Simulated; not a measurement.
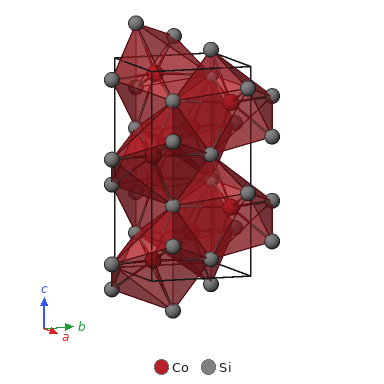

System: CoSi, space group P2_13 (No. 198). The picture shows the cell.

Starting cell:
```xyz
16
Lattice="0.0000 -4.3858 0.0000 0.0000 0.0000 -4.3858 8.7717 0.0000 0.0000" Properties=species:S:1:pos:R:3 pbc="T T T"
Co    7.2175   -3.7471   -3.7471
Co    2.8317   -3.7471   -3.7471
Co    8.1329   -0.6388   -1.5541
Co    3.7471   -0.6388   -1.5541
Co    0.6388   -2.8317   -0.6388
Co    5.0246   -2.8317   -0.6388
Co    1.5541   -1.5541   -2.8317
Co    5.9400   -1.5541   -2.8317
Si    1.5058   -0.6871   -0.6871
Si    5.8916   -0.6871   -0.6871
Si    0.6871   -3.6987   -2.8800
Si    5.0730   -3.6987   -2.8800
Si    8.0845   -1.5058   -3.6987
Si    3.6987   -1.5058   -3.6987
Si    7.2659   -2.8800   -1.5058
Si    2.8800   -2.8800   -1.5058
```

How it was computed, with an electronic-structure code: rigid opening of a crystal across a plane by lengthening cell vector c along the normal, one cut a cell, unrelaxed, by plane-wave density functional theory with PAW datasets, free energies less that of the undisturbed cell; scalar-relativistic. Level: PBEsol, no spin polarisation.

```
          setting                          value
      wave cutoff                         420 eV
           k mesh                          9×9×5
      occupations                       Gaussian
   smearing width                        0.15 eV
          k shift         (0, 0, 0) (mesh steps)
            start                        relaxed
height of the cut  0 (fraction of cell vector c)
```

Predict the separation energy against opening. The opening takes the values 0.0, 0.5, 1.0, 2.0, 3.0 Å.

The separation energy rises from 0.0 mJ/m² at opening 0.0 Å to 4749.9 mJ/m² at 3.0 Å.

| opening (Å) | separation energy (mJ/m²) |
| --- | --- |
| 0.0 | 0.0 |
| 0.5 | 1238.9 |
| 1.0 | 2857.5 |
| 2.0 | 4404.5 |
| 3.0 | 4749.9 |

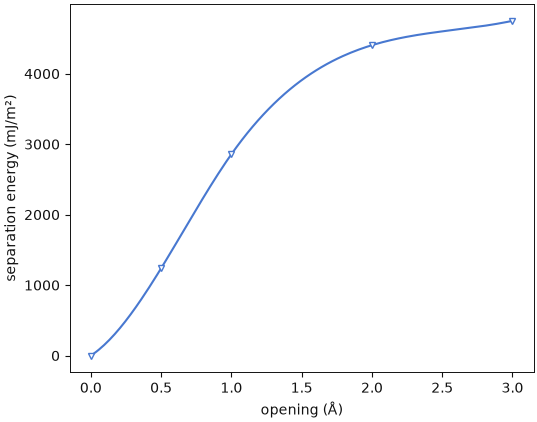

Limits of the calculation: no spin polarisation, a magnetic state may lie lower.

Cost: 5 of the runs behind this (PBEsol single point; inputs of 16 atoms) took 2.1 to 3.4 min of wall time each (median 2.6 min), on 2 threads of Arm Neoverse V2. Launch command: `dft run input.yaml --threads 2 --pin off --max-ram 5120MiB --backend cpu --events-out ev --progress --plain --runs-dir out`. The hosts were shared, and the program was a development build.
